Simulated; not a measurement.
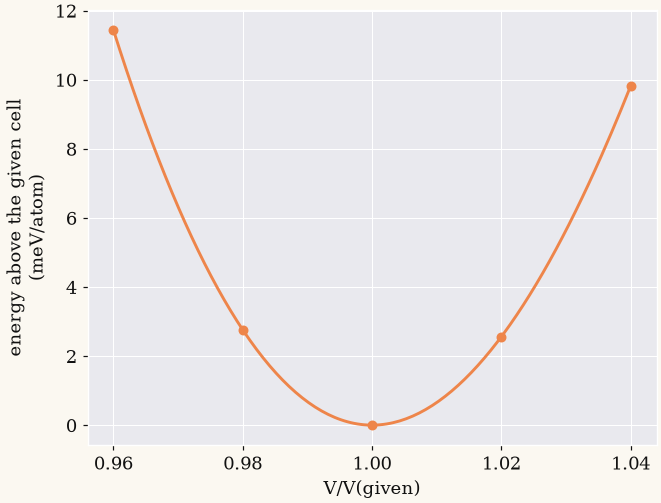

The picture above shows the energy above the given cell against V/V(given) for CoPdO₂, space group R-3m (No. 166).

Structure:
```yaml
crystal:
  lattice:
    - [1.42327, 0.82172, 5.92904]
    - [-1.42327, 0.82172, 5.92904]
    - [0.00000, -1.64345, 5.92904]
  atoms:
    - { symbol: Co, position: [0.50000, 0.50000, 0.50000] }
    - { symbol: Pd, position: [0.00000, 0.00000, 0.00000] }
    - { symbol: O, position: [0.11211, 0.11211, 0.11211] }
    - { symbol: O, position: [0.88789, 0.88789, 0.88789] }
```

Method: plane-wave density functional theory, PAW datasets, Gaussian smearing 0.05 eV: equation of state, the given zero-pressure cell scaled in volume with shape and atoms relaxed (as far as symmetry leaves them free). Level: PBE with D3(BJ)-ATM, collinear spin. Hubbard U_eff: Co 3.3 eV. The state reached is without moments.

```csv
setting,value
exact exchange fraction,0
fraction rule,fixed
exchange screening,0 1/Å
wave cutoff,420 eV
k mesh,10×10×10
```

V(given) is 10.40 Å³/atom.

From this curve and the settings, what does the calculation give for the pressure at the same points?

The pressure falls from 9.15 GPa at V/V(given) 0.96 to −7.32 GPa at 1.04, and changes sign near 1.00.

```csv
V/V(given),pressure (GPa)
0.96,9.15
0.98,4.32
1.00,-0.03
1.02,-3.87
1.04,-7.32
```

Caveats: filled bands differ between k-points; in some of the runs the starting moments died away; state of the open shells carried from another run.

Timing: 5 of the runs behind this (inputs of 4 atoms) took 20 to 36 s of wall time each (median 35 s), on 4 threads of Arm Neoverse V1. Launch command: `dft run input.yaml --threads 4 --pin off --max-ram 8192MiB --backend cpu --events-out ev --progress --plain --runs-dir out`. The hosts were shared with other jobs. The program was a development build.
